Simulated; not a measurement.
# MoSe2: response to strain

MoSe2 is deformed so: equal xx and yy strain of -1 %. What stress and forces result, by LAPW, PAW and all-electron datasets made for the crystal?

Program: an electronic-structure code. Level of theory: DFT LDA, scalar-relativistic. These are calculated values, not measurements.

### Step 1. The structure to begin with

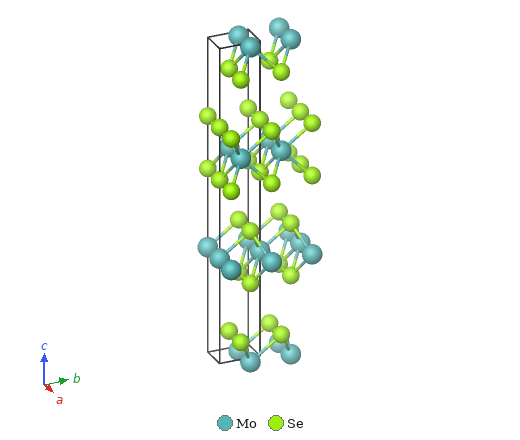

The starting structure, seen slightly off an axis (molybdenum teal, selenium green). 2×2×1 cells are drawn. The cell drawn here is the conventional one.

As a file:

```cif
data_structure
_symmetry_space_group_name_H-M 'P 1'
_symmetry_Int_Tables_number 1
_cell_length_a 6.7376
_cell_length_b 6.7376
_cell_length_c 6.7376
_cell_angle_alpha 28.281
_cell_angle_beta 28.281
_cell_angle_gamma 28.281
_cell_volume 60.67
loop_
_atom_site_label
_atom_site_type_symbol
_atom_site_fract_x
_atom_site_fract_y
_atom_site_fract_z
_atom_site_occupancy
Mo1 Mo 0.66670 0.66670 0.66670 1
Se1 Se 0.25037 0.25037 0.25037 1
Se2 Se 0.41670 0.41670 0.41670 1
```

Atoms are numbered in the order of the input: Mo1, Se2, Se3.

### Step 2. The deformed structure

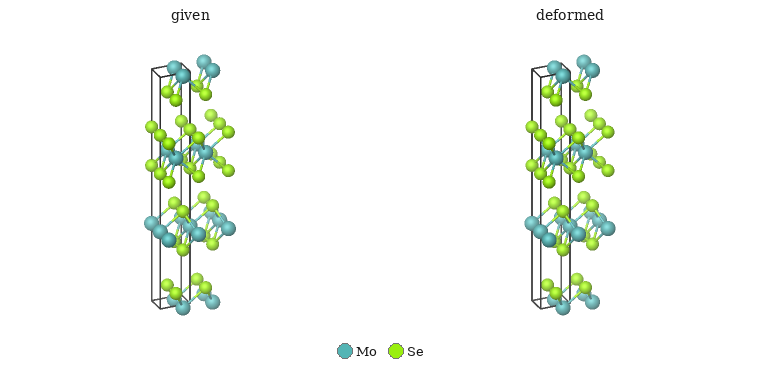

Given and deformed, at one scale.

Space group R3m before, R3m after.

### Step 3. Full-potential LAPW

Contents of input.yaml:

```yaml
crystal:
  lattice:
    - [1.6295409368, 0.9408158985, 6.464]
    - [-1.6295409368, 0.9408158985, 6.464]
    - [0.0, -1.8816317971, 6.464]
  atoms:
    - { symbol: Mo, position: [0.6667, 0.6667, 0.6667] }
    - { symbol: Se, position: [0.2503666667, 0.2503666667, 0.2503666667] }
    - { symbol: Se, position: [0.4167, 0.4167, 0.4167] }
kpoints:
  mp_grid: { grid: [13, 13, 13] }
  band_path:
    path:
      - [0.0, 0.0, 0.0]
      - [-0.5, -0.5, -0.5]
      - [-0.5, -0.1807892889, -0.8192107111]
      - [-0.1807892889, 0.1807892889, -0.5]
      - [0.0, 0.0, -0.5]
      - [0.0, 0.0, 0.0]
      - [0.0, 0.3403946444, -0.3403946444]
      - [-0.3403946444, 0.0, -0.6596053556]
      - [-0.5, 0.0, -0.5]
    npoints: 5
scf:
  occupations: { method: fermi_dirac, width: 0.08 }
hamiltonian:
  xc: lda
  pseudopotentials: { kind: all_electron, lapw: { basis_error: 0.001 } }
output:
  forces: true
  stress: true
  eigenvalues: true
```

On the command line:

```sh
$ dft run input.yaml --threads 1 --pin off --max-ram 6144MiB --backend cpu --events-out ev --progress --plain --runs-dir out
```

Standard output, cut to the lines that bear on the results:

```text
LAPW: plane waves up to 8.864 Å⁻¹, error target 1.0e-3 eV per atom; small_component_spin mean_spin; Se in spheres of 1.224 Å, 24 of its electrons in bands, Dirac shells []; Mo in spheres of 1.252 Å, 32 of its electrons in bands, Dirac shells []
[...]
Pseudopotentials: kind: all_electron
Pseudopotential: Mo, LAPW, valence charge 32, Koelling and Harmon's equation, gaussian nucleus
Pseudopotential: Se, LAPW, valence charge 24, Koelling and Harmon's equation, gaussian nucleus
Functional definition: SPW92
[...]
Crystal: 3 atoms, lattice volume = 59.460 Å³
Basis set: ecut = 299.32774441511776 eV, 709 PW (Γ), FFT grids on a1−a3, a2−a3, a3, exchange–correlation at level 2
Bands: 48, of which v1, the nominal top of the filled ones, is band 40 counted from 1 (39 counted from 0)
Symmetry: 6 space group operations
Space group: R3m (ITA 160), of the structure as read, at distance tolerance 3.9e-5 Å
k-points: 231 of 2197 (time reversal used)
[...]
SCF iter   1: F=—  HF=-242147.797959 eV  |F-HF|=—  |Δ(HF+E_count)|=         —  Δρ=5.03e-2  dr2=1.87e0  ethr=2.34e-3  ⟨swp⟩=2.0  Hψ=69538  notcnv=0
[...]
the basis was enlarged: its passes take 130.5 KiB over the memory plan, 1 of 1 planned eigensolver slots
[...]
SCF iter  10: F=-242146.894955 eV  HF=-242146.894955 eV  |F-HF|=7.44e-8  |Δ(HF+E_count)|=   3.80e-8  Δρ=6.56e-6  dr2=5.67e-8  ethr=2.66e-10  ⟨swp⟩=2.4  Hψ=32955  notcnv=0
[...]
NSCF: frozen V_eff on 41 k-points
SCF converged after 10 iterations
Free energy (F): -242146.894955 eV
[...]
E sigma→0 (E₀):  -242146.894904 eV
Entropy (-TS):   -0.000102 eV (-0.034 meV/atom)
Fermi energy:    14.000988 eV
[...]
--- Forces (eV/Å), atoms counted from 1 ---
  atom   1  Mo    -0.00000000    -0.00000000     0.11207050
  atom   2  Se     0.00000000     0.00000000    -0.82657575
  atom   3  Se    -0.00000000    -0.00000000     0.71443217
[...]
--- Stress (GPa, compression-positive) ---
        1.708140       0.000000       0.000000
        0.000000       1.708140      -0.000000
        0.000000      -0.000000       5.701315
  P = ⅓ Tr σ = 3.0392 GPa (30.392 kbar)
--- Band table (eV; the first three rows and the last of 231) ---
[...]
```

Wall time 3.7 min (1 thread of Intel Xeon Platinum 8488C (Sapphire Rapids), shared host); peak memory 1.2 GiB.

This run gives: pressure 3.04 GPa; gap 0.89 eV, indirect from T to Γ–S0; largest force 0.827 eV/Å.

### Step 4. Frozen-core PAW

Contents of input.yaml:

```yaml
crystal:
  lattice:
    - [1.6295409368, 0.9408158985, 6.464]
    - [-1.6295409368, 0.9408158985, 6.464]
    - [0.0, -1.8816317971, 6.464]
  atoms:
    - { symbol: Mo, position: [0.6667, 0.6667, 0.6667] }
    - { symbol: Se, position: [0.2503666667, 0.2503666667, 0.2503666667] }
    - { symbol: Se, position: [0.4167, 0.4167, 0.4167] }
kpoints:
  mp_grid: { grid: [13, 13, 13] }
scf:
  occupations: { method: fermi_dirac, width: 0.08 }
hamiltonian:
  xc: lda
  pseudopotentials: { kind: paw }
output:
  forces: true
  stress: true
  eigenvalues: true
  efg: { contact_densities: true }
  write_density: true
  write_potential: true
  elf: true
  volumetric_format: npy
```

On the command line:

```sh
$ dft run input.yaml --threads 1 --pin off --max-ram 6144MiB --backend cpu --events-out ev --progress --plain --runs-dir out
```

Standard output, cut to the lines that bear on the results:

```text
[...]
Mo: output.efg is read without spin–orbit coupling, which moves field gradients at and beside such atoms by some per cent and up to a factor of two; PAW files take it under magnetization.noncollinear and magnetization.spin_orbit
[...]
Pseudopotentials: kind: paw
Pseudopotential: Mo, paw, valence charge 14, recommended cutoff 420 eV (normal)
Pseudopotential: Se, paw, valence charge 16, recommended cutoff 420 eV (normal)
Functional definition: SPW92
[...]
Crystal: 3 atoms, lattice volume = 59.460 Å³
Basis set: ecut = 420 eV, 1197 PW (Γ), FFT grids on a1−a2, a2, −a2+a3
Bands: 28, of which v1, the nominal top of the filled ones, is band 23 counted from 1 (22 counted from 0)
Symmetry: 6 space group operations
Space group: R3m (ITA 160), of the structure as read, at distance tolerance 3.9e-5 Å
k-points: 231 of 2197 (time reversal used)
[...]
  atom   1  Mo     0.00000000    -0.00000000     0.11240875
  atom   2  Se     0.00000000     0.00000000    -0.82179442
  atom   3  Se    -0.00000000    -0.00000000     0.70935818
[...]
--- Stress (GPa, compression-positive) ---
        1.670702       0.000000       0.000000
        0.000000       1.670702      -0.000000
        0.000000      -0.000000       5.654716
  P = ⅓ Tr σ = 2.9987 GPa (29.987 kbar)
--- PAW observables at the nuclei: V_zz in 10²¹ V/m², potentials from the cell's mean, atoms counted from 1 ---
  atom   1  Mo V_zz =    -7.998588   η = 0.0000   by run symmetry: allowed
            electrostatic potential = -6353.323202 V   contact ρ = 592708.483383 e/Å³
  atom   2  Se V_zz =   -11.158875   η = 0.0000   by run symmetry: allowed
            electrostatic potential = -4714.377342 V   contact ρ = 261631.443588 e/Å³
  atom   3  Se V_zz =   -11.324265   η = 0.0000   by run symmetry: allowed
            electrostatic potential = -4714.375137 V   contact ρ = 261631.482853 e/Å³
--- Band table (eV; the first three rows and the last of 231) ---
[...]
```

Run time: 30 s. Hardware: 1 thread of Intel Xeon Platinum 8488C (Sapphire Rapids), shared host; peak memory 0.69 GiB.

Read from it: pressure 3.00 GPa; gap on the k mesh 0.90 eV (an odd mesh misses the zone boundary); largest force 0.822 eV/Å; Vzz Mo1 -8.00 (η = 0.00), Se2 -11.16 (η = 0.00), Se3 -11.32 (η = 0.00) (10²¹ V/m²).

The fields are shown in the conventional cell of this run's space group, carried over from its grid by interpolation.

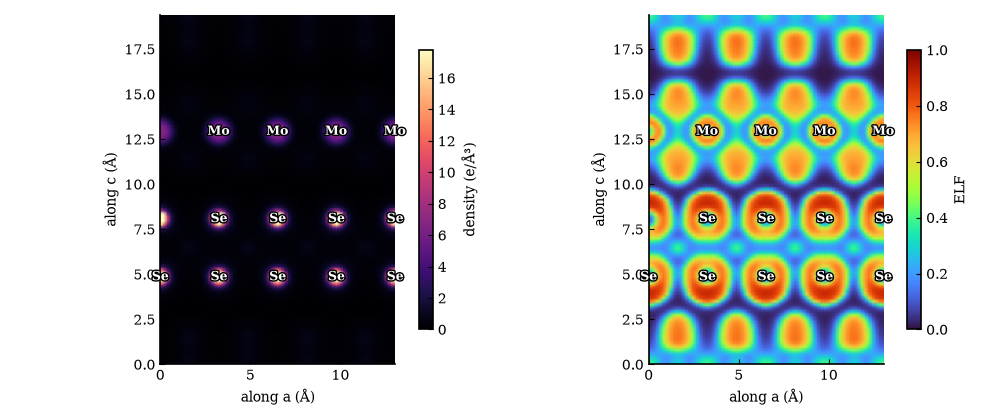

Density (left) and ELF (right) in a lattice plane of the grid's cell (edges 3.26 and 19.39 Å, at 0.000 of the third edge), which holds Mo and Se. Only atoms in the plane are labelled; the density scale stops at 17.79 e/Å³. Both are smooth fields of the valence electrons: close to the nuclei they are not physical.

The highest ELF values outside the cores: 0.89 beside Se, off the lines to its neighbours, 0.9 Å from Se; 0.79 on the Se–Mo line, 0.9 Å from Se; 0.78 in the shell around Se, 0.8 Å from Se.

### Step 5. All-electron PAW on datasets made for the crystal

Changes to input.yaml since step 4:

```diff
@@ -15,3 +15,3 @@
   xc: lda
-  pseudopotentials: { kind: paw }
+  pseudopotentials: { kind: all_electron, datasets: crystal }
 output:
@@ -21,5 +21 @@
   efg: { contact_densities: true }
-  write_density: true
-  write_potential: true
-  elf: true
-  volumetric_format: npy
```

On the command line:

```sh
$ dft run input.yaml --threads 1 --pin off --max-ram 6144MiB --backend cpu --events-out ev --progress --plain --runs-dir out
```

Standard output, cut to the lines that bear on the results:

```text
[...]
band count auto-derived: 15 (N_el = 18.0; filled up to band 9; 13 by the electrons, moments and atoms)
Mo: output.efg is read without spin–orbit coupling, which moves field gradients at and beside such atoms by some per cent and up to a factor of two; PAW files take it under magnetization.noncollinear and magnetization.spin_orbit
[...]
Pseudopotentials: kind: all_electron
Pseudopotential: Mo, paw, valence charge 14, recommended cutoff 300 eV (normal), Koelling and Harmon's equation, gaussian nucleus
Pseudopotential: Se, paw, valence charge 16, recommended cutoff 300 eV (normal), Koelling and Harmon's equation, gaussian nucleus
Functional definition: SPW92
[...]
Crystal: 3 atoms, lattice volume = 59.460 Å³
Basis set: ecut = 300 eV, 721 PW (Γ), FFT grids on a1−a3, a2−a3, a3
Bands: 15, of which v1, the nominal top of the filled ones, is band 9 counted from 1 (8 counted from 0)
[...]
        1.706796       0.000000      -0.000000
        0.000000       1.706796      -0.000000
       -0.000000      -0.000000       5.701058
  P = ⅓ Tr σ = 3.0382 GPa (30.382 kbar)
  It holds what live shells' own plane waves past their cutoff add
--- PAW observables at the nuclei: V_zz in 10²¹ V/m², potentials from the cell's mean, atoms counted from 1 ---
  atom   1  Mo V_zz =    -8.085898   η = 0.0000   by run symmetry: allowed
            electrostatic potential = -6349.325261 V   contact ρ = 592750.191980 e/Å³
  atom   2  Se V_zz =   -11.295227   η = 0.0000   by run symmetry: allowed
            electrostatic potential = -4710.846527 V   contact ρ = 261697.149218 e/Å³
  atom   3  Se V_zz =   -11.462025   η = 0.0000   by run symmetry: allowed
            electrostatic potential = -4710.845930 V   contact ρ = 261697.187812 e/Å³
--- Band table (eV; the first three rows and the last of 231) ---
  k-point 0: bands = ["-1.5608", "-0.0701", "6.8938", "10.7370", "10.7370", "11.8193", "11.8193", "12.4543", "12.7026", "16.1103", "16.1103", "16.5903", "16.5903"]
[...]
```

It took 53 s on 1 thread of Intel Xeon Platinum 8488C (Sapphire Rapids), shared host; peak memory 1.4 GiB.

Read from it: pressure 3.04 GPa; gap on the k mesh 0.90 eV (an odd mesh misses the zone boundary); largest force 0.827 eV/Å; Vzz Mo1 -8.09 (η = 0.00), Se2 -11.30 (η = 0.00), Se3 -11.46 (η = 0.00) (10²¹ V/m²).

### Step 6. Side by side

Stress (GPa, compression positive):

```csv
method,xx,yy,zz,yz,xz,xy
LAPW,1.71,1.71,5.70,0.00,0.00,0.00
PAW,1.67,1.67,5.65,0.00,0.00,0.00
crystal datasets,1.71,1.71,5.70,0.00,0.00,0.00
```

Forces (eV/Å):

```csv
atom,LAPW x,LAPW y,LAPW z,PAW x,PAW y,PAW z,crystal datasets x,crystal datasets y,crystal datasets z
Mo1,0.000,0.000,0.112,0.000,0.000,0.112,0.000,0.000,0.113
Se2,0.000,0.000,-0.827,0.000,0.000,-0.822,0.000,0.000,-0.827
Se3,0.000,0.000,0.714,0.000,0.000,0.709,0.000,0.000,0.715
```

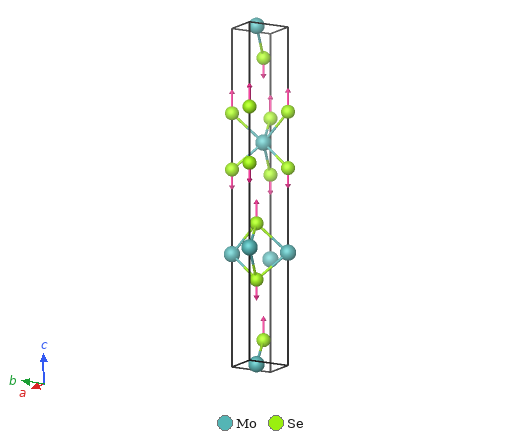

Forces of the LAPW run as arrows; the longest is 0.827 eV/Å.

| method | pressure (GPa) | gap on the k mesh (eV) | largest force (eV/Å) | Vzz Mo1 (10²¹ V/m²) | Vzz Se2 (10²¹ V/m²) | Vzz Se3 (10²¹ V/m²) | SCF cycles, all passes |
| --- | --- | --- | --- | --- | --- | --- | --- |
| LAPW | 3.04 | 0.90 | 0.827 | – | – | – | 10 |
| PAW | 3.00 | 0.90 | 0.822 | -8.00 | -11.16 | -11.32 | 7 |
| crystal datasets | 3.04 | 0.90 | 0.827 | -8.09 | -11.30 | -11.46 | 12 |

### Step 7. What came out

| quantity | value |
| --- | --- |
| pressure | LAPW 3.04, PAW 3.00, crystal datasets 3.04 GPa |
| largest shear or deviatoric stress (LAPW) | 2.66 GPa |

The largest part of the stress beyond the pressure is 2.66 GPa in size, in the zz component; the atoms are carried along and not relaxed. No run of the undeformed cell stands beside it, so the pressure holds what the given cell had before the change. PAW: stress within 0.05 GPa of LAPW, forces within 5 meV/Å. Crystal datasets: stress within 0.01 GPa of LAPW, forces within 1 meV/Å.
